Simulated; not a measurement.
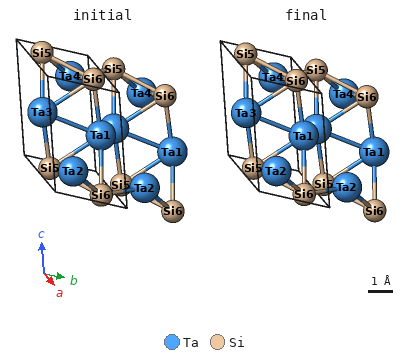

The structure of crystalline Ta2Si (set up in I4/mcm) before (left) and after (right) a relaxation, at one scale.

Style: ball-and-stick. Shown: the cell of the calculation, repeated 1 × 2 × 1 with one cell outlined, slightly off an axis.

Case: relaxed again under DFT LDA, scalar-relativistic, plane waves, PAW.

The calculation used DFT LDA, scalar-relativistic, plane waves, PAW. Set-up: plane-wave cutoff 420 eV; k-point mesh 10 × 10 × 10; occupations gaussian; smearing width 0.1 eV; no spin polarisation; cell and atoms relaxed; force threshold 0.005 eV/Å; at most 50 steps.

Question: Describe what moved and what it gained.

Answer: After 4 accepted moves (6 points after the start) the energy has fallen by 0.148 eV per cell of the calculation. Largest force component: 0.021 eV/Å at the start, 0.00024 eV/Å at the end. Pressure: −10.15 GPa at the start and −0.02 GPa at the end. The line search rejected the trial step at point 1 of the run, counted from 0. The SCF was repeated once at an unchanged geometry on a basis and grid sized afresh for the cell, which shifted the energy by 1.1 meV per cell of the calculation at most. The atoms keep their places relative to the cell (all moves are under 0.005 Å). The volume changes by −4.6 %, with a = b = c 5.063 → 4.983 Å (−1.6 %). Near-neighbour distances that change, for instance: Ta1–Ta3 2.861 → 2.808 Å, Ta1–Ta2 3.248 → 3.196 Å, Ta1–Ta2 (another image) 3.277 → 3.226 Å, Ta1–Si5 2.643 → 2.602 Å. The space group stays I4/mcm (No. 140).

Time and hardware: the LDA cell relaxation behind this (6 atoms in its input) took 2.4 min (wall time) on one thread of Intel Xeon Platinum 8375C (Ice Lake), with a peak memory of 0.59 GiB. The command was `dft run input.yaml --threads 1 --pin off --max-ram 2560MiB --backend cpu --events-out ev --progress --plain --runs-dir out`. The host was shared, so the time is rough. The program was a development build.
